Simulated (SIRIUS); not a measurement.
**PbI$_{2}$: 7 runs along one coordinate**

System: PbI$_{2}$ (P-3m1, 3 atoms in the cell).
Method: Kohn-Sham DFT of a periodic cell, PBEsol, dojo-sr-pbesol-0.4.1-standard, no spin polarisation (SIRIUS 7.12.0).

The 7 runs differ only in the geometry, by an even scaling of the cell at fixed fractional positions. The structure derives from an entry of the Crystallography Open Database.

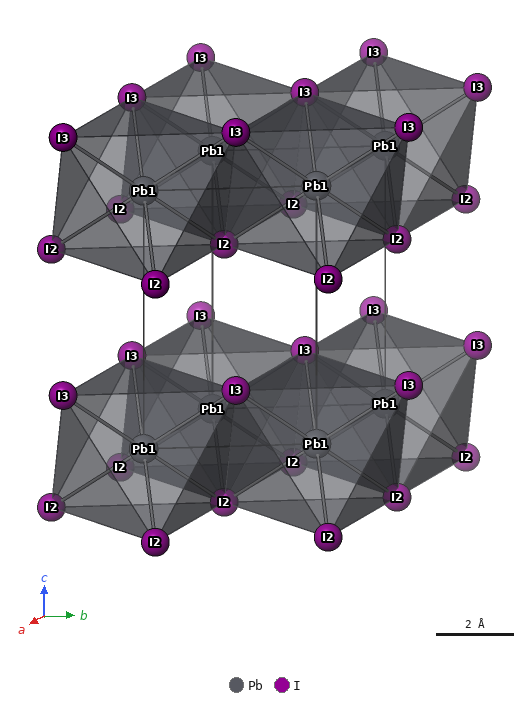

Figure 1. The structure of run 4 (polyhedral view of the cell of the calculation, seen slightly off an axis; polyhedra are completed across the faces of the cell; atoms are numbered from 1 in the order of the input). An atom can appear more than once, as a periodic image.

## Input of run 4
```
{
  "control": {
    "processing_unit": "cpu",
    "verbosity": 2,
    "num_bands_to_print": 22,
    "print_forces": true,
    "print_stress": true
  },
  "parameters": {
    "electronic_structure_method": "pseudopotential",
    "xc_functionals": ["XC_GGA_X_PBE_SOL", "XC_GGA_C_PBE_SOL"],
    "gk_cutoff": 8.4,
    "pw_cutoff": 16.8,
    "ngridk": [7, 7, 4],
    "shiftk": [0, 0, 0],
    "smearing": "fermi_dirac",
    "smearing_width": 0.0018374661,
    "num_bands": 22,
    "num_mag_dims": 0,
    "num_dft_iter": 100,
    "energy_tol": 1e-08,
    "density_tol": 1e-06
  },
  "iterative_solver": {
    "type": "davidson",
    "min_tolerance": 1e-10
  },
  "mixer": {
    "type": "anderson",
    "beta": 0.7,
    "max_history": 8
  },
  "settings": {
    "tol_ne": 1e-10,
    "pseudo_grid_cutoff": 6.5
  },
  "unit_cell": {
    "lattice_vectors": [
      [8.60770249767, 0.0, 0.0],
      [-4.303851248835, 7.454489031129, 0.0],
      [0.0, 0.0, 13.184619171514]
    ],
    "atom_coordinate_units": "lattice",
    "atom_types": ["Pb", "I"],
    "atom_files": {
      "I": "I.json",
      "Pb": "Pb.json"
    },
    "atoms": {
      "Pb": [
        [0.0, 0.0, 0.0]
      ],
      "I": [
        [0.6666666667, 0.3333333333, 0.735],
        [0.3333333333, 0.6666666667, 0.265]
      ]
    }
  }
}
```

Command:
```bash
upf_to_json I.upf
upf_to_json Pb.upf
OMP_NUM_THREADS=4 sirius.scf --input=sirius.json --output=out.json --task=0
```

Run 3 differs from it as follows:
```diff
-      [8.60770249767, 0.0, 0.0],
-      [-4.303851248835, 7.454489031129, 0.0],
-      [0.0, 0.0, 13.184619171514]
+      [8.549930941621, 0.0, 0.0],
+      [-4.274965470716, 7.404457395876, 0.0],
+      [0.0, 0.0, 13.096129128226]
```

## Results, with one run withheld

```csv
run,volume per atom (Å³),"free energy per atom, from the lowest run given (meV)",pressure (GPa),gap on the mesh (eV)
1,39.281,16.09,2.07,2.05
2,40.117,7.22,1.33,2.08
3,40.953,?,?,?
4,41.788,0.00,0.09,2.12
5,42.624,0.92,−0.44,2.14
6,43.460,4.42,−0.91,2.16
7,44.296,10.24,−1.33,2.17
```

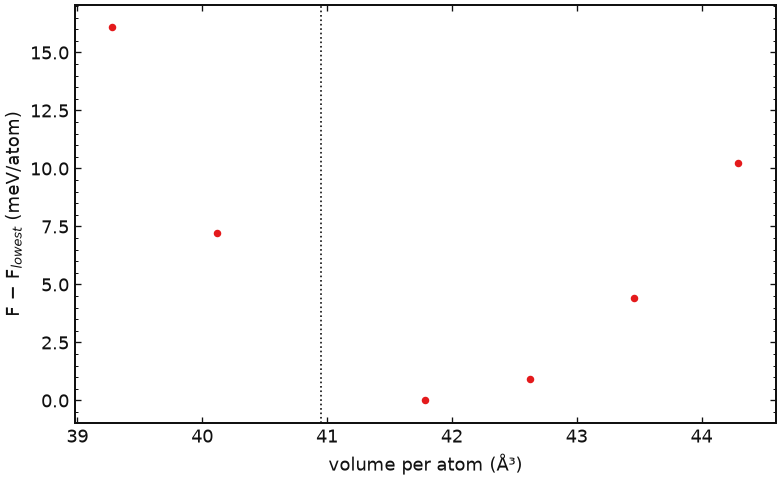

Figure 2. Free energy per atom of the runs given; the dotted line marks run 3.

What should run 3 give?

A cubic polynomial in V^(−2/3) (the Birch–Murnaghan form), fitted to the 6 runs given, misses them by under 0.01 meV per atom. With x = V^(−2/3) − 0.08294 Å⁻², it reads F = −0.029084 + 195.5 x + 1.1731e+06 x² + 4.7377e+06 x³ (meV per atom). At run 3 it gives 1.99 meV per atom, and the run itself gives 1.99. The slope of the fit gives a pressure −dF/dV of 0.68 GPa there, and the run prints 0.68 GPa. The fit has its minimum at 41.928 Å³ per atom, where V d²F/dV² gives 27.3 GPa. Cell shape and fractional positions are held, so this is the stiffness under even scaling; the relaxed bulk modulus wasn't computed and can be far lower in a crystal of layers, chains or molecules like this one. The gap on the mesh goes, without turning, from 2.05 eV in run 1 to 2.17 eV in run 7; run 3 has 2.10 eV. These are gaps of this functional on this mesh, which can miss the band edges; they aren't the measured gap.

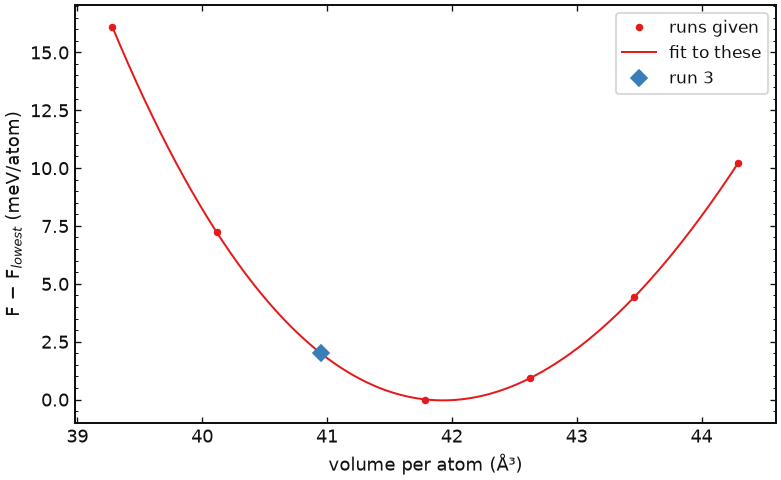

Figure 3. The fit and the withheld run.

## Some lines of the output (run 3)
```
[...]
[find] Total energy                   :     -96.23913656 (Ha),    -192.47827312 (Ry)
[find] Free energy (E-TS)             :     -96.23913656 (Ha),    -192.47827312 (Ry)
[find] band gap (eV)                  :       2.10217531
[find] Efermi                         :       0.18891973
[find] Total energy                   :     -96.23913657 (Ha),    -192.47827314 (Ry)
[find] Free energy (E-TS)             :     -96.23913657 (Ha),    -192.47827314 (Ry)
[find] band gap (eV)                  :       2.10211219
[find] Efermi                         :       0.18891839
[find] Total energy                   :     -96.23913658 (Ha),    -192.47827315 (Ry)
[find] Free energy (E-TS)             :     -96.23913658 (Ha),    -192.47827315 (Ry)
[find] band gap (eV)                  :       2.10211670
[find] Efermi                         :       0.18891416
[find] band gap (eV)                  :       2.10211668
[find] Efermi                         :       0.18891387
```

Notes: Spin–orbit coupling is left out, which matters for Pb.

Run times: 7 timed runs behind this (PBEsol single point; inputs of 3 atoms) needed 21 to 31 s of wall time each (median 27 s), on 4 threads of Intel Xeon 6975P-C (Granite Rapids). The hosts were shared with other jobs, which can slow a run.
